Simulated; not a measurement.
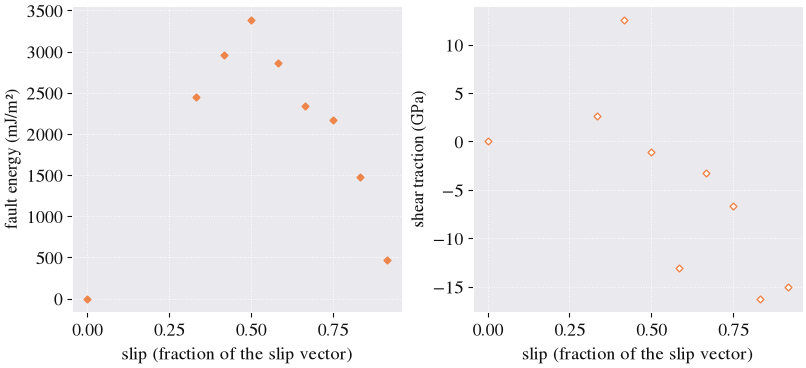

The picture above shows the fault energy and shear traction against slip for AlGaAs₂, space group R3m (No. 160).

Starting cell:
```yaml
crystal:
  lattice:
    - [2.00427, -3.47150, 0.00000]
    - [2.00427, -1.15717, -6.54431]
    - [10.02135, 3.47150, 0.00000]
  atoms:
    - { symbol: Al, position: [0.33303, 0.00068, 0.22906] }
    - { symbol: Al, position: [0.66636, 0.00068, 0.56239] }
    - { symbol: Al, position: [0.99970, 0.00068, 0.89572] }
    - { symbol: Ga, position: [0.66685, 0.49960, 0.06251] }
    - { symbol: Ga, position: [0.00018, 0.49960, 0.39584] }
    - { symbol: Ga, position: [0.33351, 0.49960, 0.72918] }
    - { symbol: As, position: [0.16667, 0.62500, 0.93747] }
    - { symbol: As, position: [0.50000, 0.62500, 0.27080] }
    - { symbol: As, position: [0.83333, 0.62500, 0.60413] }
    - { symbol: As, position: [0.83346, 0.12472, 0.10416] }
    - { symbol: As, position: [0.16679, 0.12472, 0.43750] }
    - { symbol: As, position: [0.50013, 0.12472, 0.77083] }
```

Computed with an electronic-structure code: rigid slide of a crystal across a plane by tilting cell vector c, one fault a cell, unrelaxed, by plane-wave density functional theory with PAW datasets, free energies less that of the undisturbed cell; scalar-relativistic. Level: PBEsol, no spin polarisation.

wave cutoff 420 eV; k mesh 7×4×3; occupations Gaussian; smearing width 0.05 eV; k shift (0, 0, 0) (mesh steps); start relaxed; height of the cut 0 (fraction of cell vector c); slip vector (0, 1) (multiples of cell vectors a and b).

The points at slip 0.0833, 0.1667 and 0.2500 are left out of the plot. What values does the calculation give there?

| slip (fraction of the slip vector) | fault energy (mJ/m²) | shear traction (GPa) |
| --- | --- | --- |
| 0.0833 | 466.1 | 14.81 |
| 0.1667 | 1480.0 | 18.16 |
| 0.2500 | 2305.5 | 7.21 |

Note: gap closes along the scan on a mesh chosen for the insulator; odd k mesh can miss points on the zone edge.

Run times: 12 of the runs behind this (PBEsol single point; inputs of 12 atoms) needed 19 to 22 s of wall time each (median 21 s), on 2 threads of Intel Xeon 6975P-C (Granite Rapids). Launch command: `dft run input.yaml --threads 2 --pin off --max-ram 5120MiB --backend cpu --events-out ev --progress --plain --runs-dir out`. The hosts were shared with other jobs. The program was a development build.
